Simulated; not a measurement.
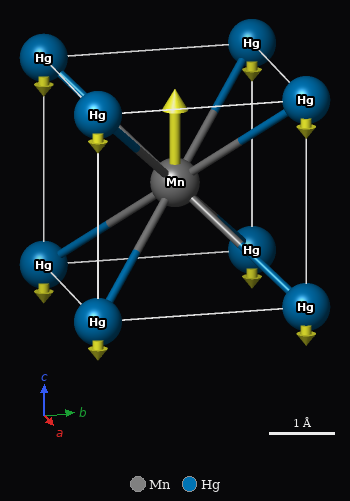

The lowest optical mode of solid MnHg, space group Pm-3m (No. 221), at the zone centre. The yellow arrows give the relative displacements of the atoms. The picture is a ball-and-stick view of the cell of the calculation, seen slightly off an axis.

The calculation used DFT PBE, scalar-relativistic, plane waves, PAW. Settings: plane-wave cutoff 420 eV; k-point mesh 12 × 12 × 12; occupations gaussian; smearing width 0.2 eV; collinear spin.

The frequencies depend somewhat on the k-mesh and the smearing.

Is the structure stable against all modes at this point?

Yes: this softest mode has a real frequency, and so have all others here. That speaks for this wave vector alone: the rest of the zone isn't judged here. This is the T₁u mode (triply degenerate; one member of the set is drawn) at 139 cm⁻¹, the only optical level, infrared-active by symmetry. The Mn sublattice moves against the Hg sublattice, along c; the kinetic energy is shared as Mn 79 %, Hg 21 %. In this calculation the crystal has no gap, so free carriers would screen its infrared response.

Timing: the PBE phonon run behind this took 92 s (wall time) on one thread (processor not recorded). The program was a development build.
